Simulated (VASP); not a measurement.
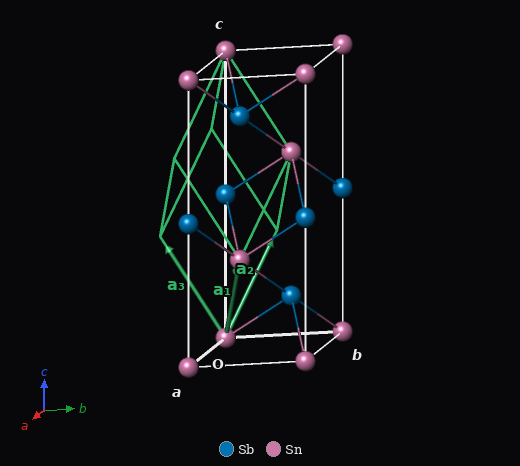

Crystal: SnSb, an entry of the Crystallography Open Database, as set up for an electronic-structure calculation. The conventional cell (thin) and a primitive cell (coloured, vectors a₁, a₂, a₃). Geometry calculated from the standardised cell; symmetry tolerance 0.002 Å.

a = 4.307 Å, b = 4.307 Å, c = 10.721 Å, α = 90.00°, β = 90.00°, γ = 120.00°.

What is the centring, and how are the primitive vectors built?

Answer. R, rhombohedral (trigonal, hexagonal axes), with lattice points at (0, 0, 0), (2/3, 1/3, 1/3), (1/3, 2/3, 2/3). a₁ = 2/3 a + 1/3 b + 1/3 c; a₂ = −1/3 a + 1/3 b + 1/3 c; a₃ = −1/3 a − 2/3 b + 1/3 c.

Give the primitive cell's size and content.

Answer. Edges 4.354, 4.354, 4.354 Å; angles 59.29°, 59.29°, 59.29°; volume 57.41 Å³, 1/3 of the conventional cell; 2 of its 6 atoms.

Cost: the PBE single point behind this (2 atoms in its input) took 21 s (wall time) on one MPI rank of AMD EPYC 9R45 (Zen 5). Launch command: `mpirun -np 1 vasp_std > vasp.out`. The host was shared with other jobs.
